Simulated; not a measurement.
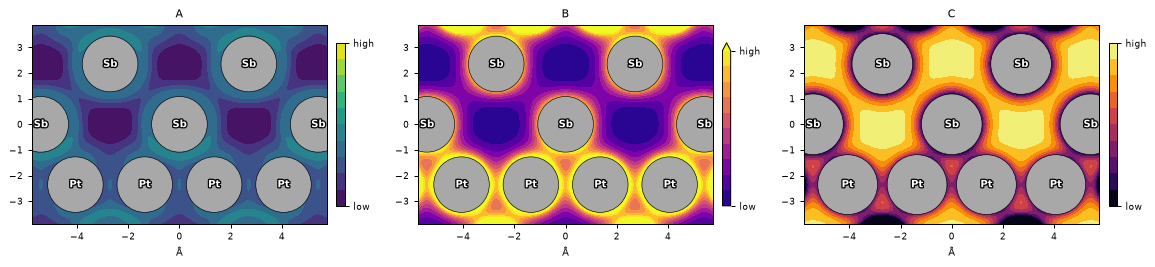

SbPt: 3 fields on the (110) plane of the conventional cell, with unlabelled colour scales. Grey discs cover the atomic cores.

Space group P6₃/mmc; changed on purpose from its base cell (volume × 0.91, shape and atoms relaxed); computed pressure about 15 GPa in this cell.

Computed with DFT PBE, scalar-relativistic, plane waves, PAW.

```
Sb Pt
1.0
     4.08036    0.00000    0.00000
    -2.04018    3.53369    0.00000
     0.00000    0.00000    5.41870
Sb Pt
2 2
Direct
  0.33333 0.66667 0.25000
  0.66667 0.33333 0.75000
  0.00000 0.00000 0.00000
  0.00000 0.00000 0.50000
```

Match the panels to the quantities (electron localisation function, electrostatic potential energy of an electron and valence pseudo-density).

Answer. Panel A: electron localisation function. Panel B: valence pseudo-density. Panel C: electrostatic potential energy of an electron (low next to the atoms, rising into the space between them). From the grid: Pt–Pt (2.71 Å): ρ is about 0.42 e/Å³ halfway; the ELF is about 0.30 at the midpoint; no shared electron pair shows on this line. Sb–Pt (2.72 Å): ρ is about 0.43 e/Å³ halfway; the ELF is about 0.40 at the midpoint.

Timing: the PBE fixed-volume relaxation behind this (4 atoms in its input) needed 37 s on one thread of Intel Xeon Platinum 8559C (Emerald Rapids). The command was `dft run input.yaml --threads 1 --pin off --max-ram 2560MiB --backend cpu --events-out ev --progress --plain --runs-dir out`. The host was shared, and the program was a development build.
